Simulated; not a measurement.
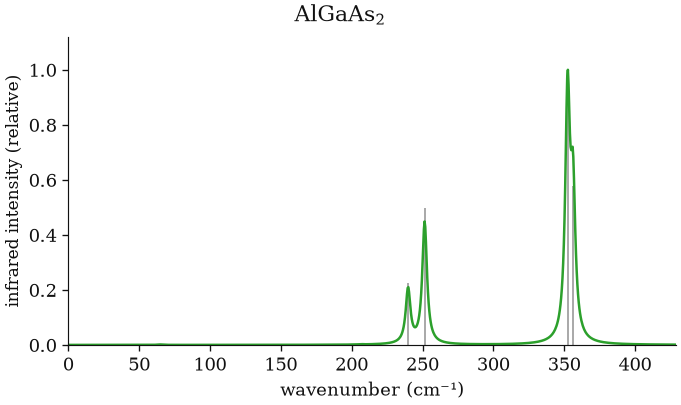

**Figure.** Infrared spectrum of the zone-centre phonons for AlGaAs₂, space group R3m (No. 160). Lines are broadened by Lorentzians of 4 cm⁻¹ full width; the spectrum is scaled to its strongest line. These are zero-field (TO) frequencies; inactive modes don't show.

The strongest infrared line is at 352.4 cm⁻¹, followed by 356.2 (58 % of it), 251.5 (50 % of it) and 239.8 (22 % of it).

Method: infrared-active and silent optical phonons at the zone centre of an insulator with atoms at rest in the given cell, intensity summed over the level, zero macroscopic field, imaginary frequencies are negative; PAW. Level: PBE, no spin polarisation.

- wave cutoff: 420 eV
- k mesh: 12×12×12
- occupations: fixed
- volume relative to the relaxed cell: 0.98

Structure:
```xyz
4
Lattice="2.0151 1.1634 6.5789 -2.0151 1.1634 6.5789 0.0000 -2.3269 6.5789" Properties=species:S:1:pos:R:3 pbc="T T T"
Al    0.0000    0.0000   19.7314
Ga    0.0000    0.0000    9.8714
As    0.0000    0.0000    2.4606
As    0.0000    0.0000   12.3441
```

Keep in mind: response not fully shown to be converged on the k mesh.

Cost: the PBE phonon run behind this took 12 min on 2 threads of Intel Xeon 6975P-C (Granite Rapids), with a peak memory of 5 GiB. Command: `dft run input.yaml --threads 2 --pin off --max-ram 7168MiB --backend cpu --events-out ev --progress --plain --runs-dir out`. The host was shared with other jobs. The program was a development build.
